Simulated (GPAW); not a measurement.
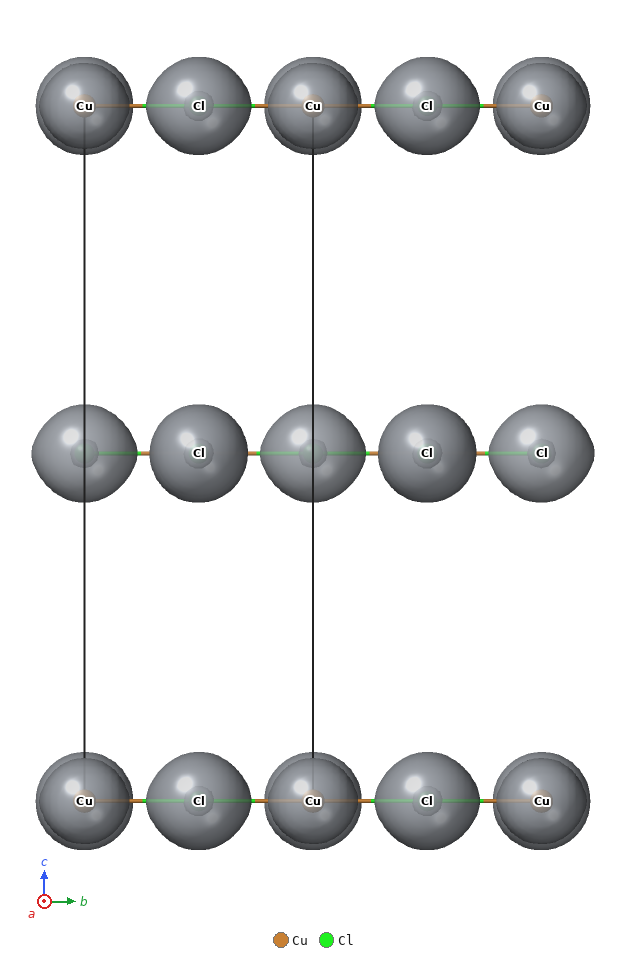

CuCl₂. Isosurface of the valence electron density at 0.6 e/Å³ (grey), seen along the a axis. Sticks mark near contacts.

Space group I4/mmm; a cell that goes back to a database of computed crystals (as listed there, or changed since), not necessarily the ambient phase.

All numbers below come from GPAW, Kohn-Sham DFT of a periodic cell, LDA, PAW data sets made by gpaw-setup for the functional.

Core electrons are frozen (PAW), and the valence fields are smoothed inside the atomic spheres.

How is the density connected at this value?

At this value the density breaks into separate islands; it holds about 70 % of the electrons treated as valence. It bridges none of the near contacts. It is pinched off along the sampled Cu–Cl (2.25 Å) contacts. On the grid the lowest density along these lines, outside the cores, is 0.5 e/Å³ (Cu–Cl, 2.25 Å).

The GPAW run behind this (3 atoms in its input) took 23 s (wall time) on one thread of AMD EPYC 9R45 (Zen 5). The host was shared with other jobs, which can slow a run.
